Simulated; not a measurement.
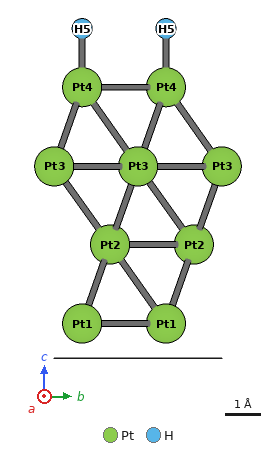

A slab of composition HPt4 (cut from the Fm-3m phase), before the constrained relaxation. Style: ball-and-stick. Shown: the 3 × 2 repeat of the cell, outlined in the plane, without the vacuum, along the a axis.

Case: H put at a top Pt site. The slab is the (1 1 1) face of Pt with H on it. 2 atoms are held fixed.

Method: DFT PBEsol, scalar-relativistic, plane waves, PAW.

Input file:
```yaml
crystal:
  lattice:
    - [2.7704872837, 0.0, 0.0]
    - [-1.3852436419, 2.3993123686, 0.0]
    - [0.0, 0.0, 25.7862801841]
  atoms:
    - { symbol: Pt, position: [0.6666666667, 0.3333333333, 0.329632655] }
    - { symbol: Pt, position: [0.3333333333, 0.6666666667, 0.4173573434] }
    - { symbol: Pt, position: [0.0, 0.0, 0.5040837654] }
    - { symbol: Pt, position: [0.6666666667, 0.3333333333, 0.5920075958] }
    - { symbol: H, position: [0.6666666667, 0.3333333333, 0.6571585206] }
basis:
  ecutwfc: 420
kpoints:
  mp_grid: { grid: [12, 12, 1] }
hamiltonian:
  xc: pbesol
scf:
  occupations: { method: gaussian, width: 0.1 }
output:
  forces: true
  eigenvalues: true
  write_density: true
  write_potential: true
  elf: true
  volumetric_format: npy
relax:
  adjacent_minimum: "off"
  f_tol: 0.03
  max_steps: 70
  constraints: [{ sites: [0, 1] }]
efield:
  axis: 3
  dipole_correction: true
  ramp_width: 0.04
```

Launched with:
```bash
dft run input.yaml --threads 2 --pin off --max-ram 5120MiB --backend cpu --events-out ev --progress --plain --runs-dir out
```

Where does the constrained relaxation end?

Answer. The energy falls by 0.129 eV per cell of the calculation in 3 geometry steps. Largest force component left free by the constraints: 1.9 eV/Å at the start, 0.022 eV/Å at the end. The atom that moves furthest is Pt4 (0.090 Å along the normal (+c)). By element the largest moves are Pt 0.090 Å, H 0.036 Å. The cell doesn't change. Among the contacts that change: Pt4–H5 1.680 → 1.554 Å, Pt3–Pt4 2.775 → 2.818 Å, Pt2–Pt3 2.750 → 2.780 Å.

The end point in the same view:

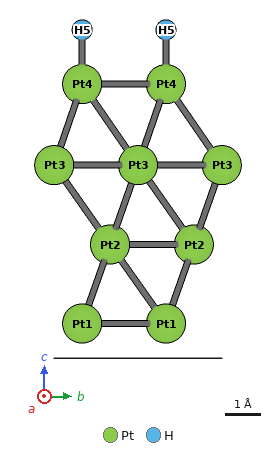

Limits of the set-up: the periodic images lie only 2.8 Å apart, so the values are limited by the cell's size.

Timing: the PBEsol relaxation behind this (5 atoms in its input) took 36 s of wall time on 2 threads of Intel Xeon Platinum 8375C (Ice Lake), with a peak memory of 0.53 GiB. The host was shared with other jobs. The program was a development build.
